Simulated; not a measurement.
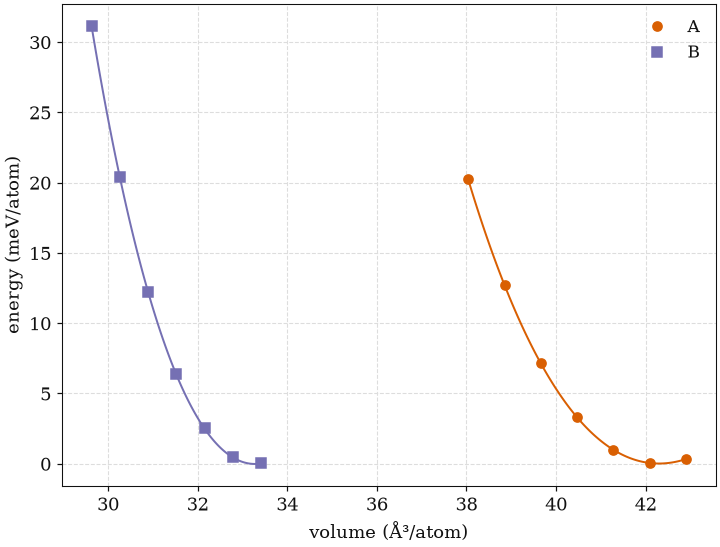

The figure compares two calculations of the energy against volume, each curve from its own zero. The first is for CsBr, space group Pm-3m (No. 221).

The cell holds 2 atoms.

How it was computed, with an electronic-structure code: all-electron LAPW DFT, no spin polarisation; energies at scaled volumes of the given cell, shape and fractions fixed, counted from the fit's minimum, third-order Birch-Murnaghan fit. Level: PBE.

- k mesh: 6×6×6
- occupations: Fermi–Dirac
- smearing width: 0.05 eV
- potentials: all electron LAPW, scalar relativistic
- program settings: basis error eV/atom 0.0005

In the second, Cs is replaced by Tl on all its sites, which gives TlBr in the same structure. The second calculation uses k mesh 7×7×7.

**Which of A and B is the second calculation, and what did the change do?**

B. The equilibrium volume falls from 42.30 to 33.28 Å³/atom (−21 %) and the bulk modulus rises from 12.2 to 19.7 GPa (+61 %).

For TlBr, limits of the calculation: spin-orbit coupling left out, heavy elements.

V0 and the bulk modulus come from third-order Birch–Murnaghan fits.

Timing: of two timed runs behind this (PBE equation of state; inputs of 2 atoms), the shorter needed 62 s of wall time and the longer 84 s, on one thread of AMD EPYC 7R43 (Zen 3) or Intel Xeon Platinum 8259CL (Skylake/Cascade Lake). The hosts were shared with other jobs. The program was a development build.
